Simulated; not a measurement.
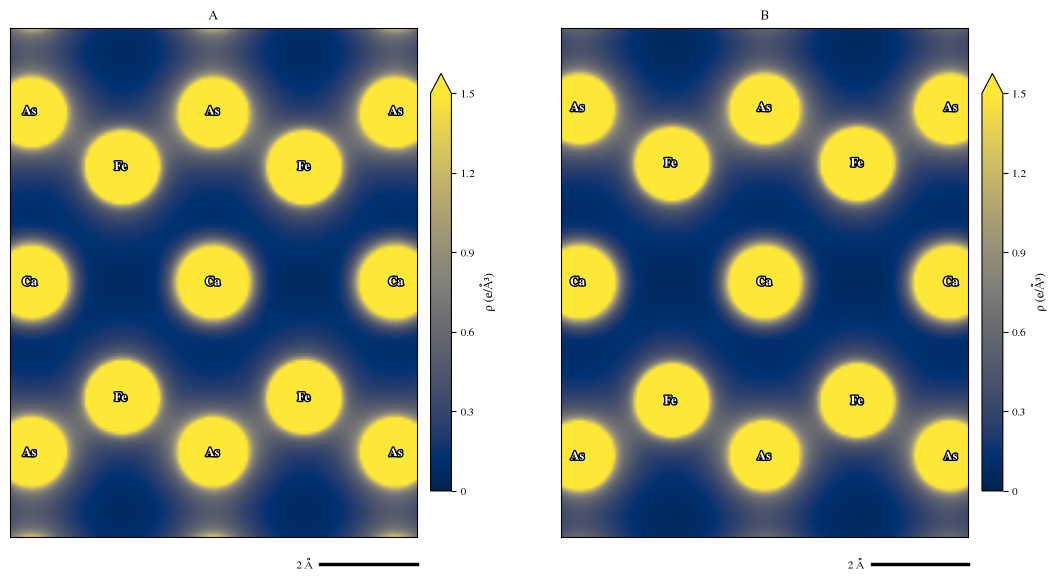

CaFe2As2. The valence pseudo-density of two cells that differ in size and shape, on the (11̄0) plane of each (indices in the axes of the calculation cell), at one length scale and on one colour scale: B has 14.8 Å³ an atom and A 13.9.

Space group I4/mmm; a structure from a database of computed crystals, not necessarily the ambient phase; computed without spin polarisation.

The calculation used an electronic-structure code, DFT PBEsol, scalar-relativistic, plane waves, PAW.

**What changes from the larger cell to the smaller?**

From the larger cell to the smaller, Ca–Fe goes from 3.14 to 3.06 Å, and the density at its midpoint from 0.13 to 0.14 e/Å³; Fe–As goes from 2.25 to 2.22 Å; the pressure goes from 7 to 19 GPa.

Time and hardware: of two timed runs behind this (PBEsol fixed-volume relaxation), the shorter needed 22 s of wall time and the longer 25 s, on 2 threads of Intel Xeon 6975P-C (Granite Rapids). Shared hosts; development build.
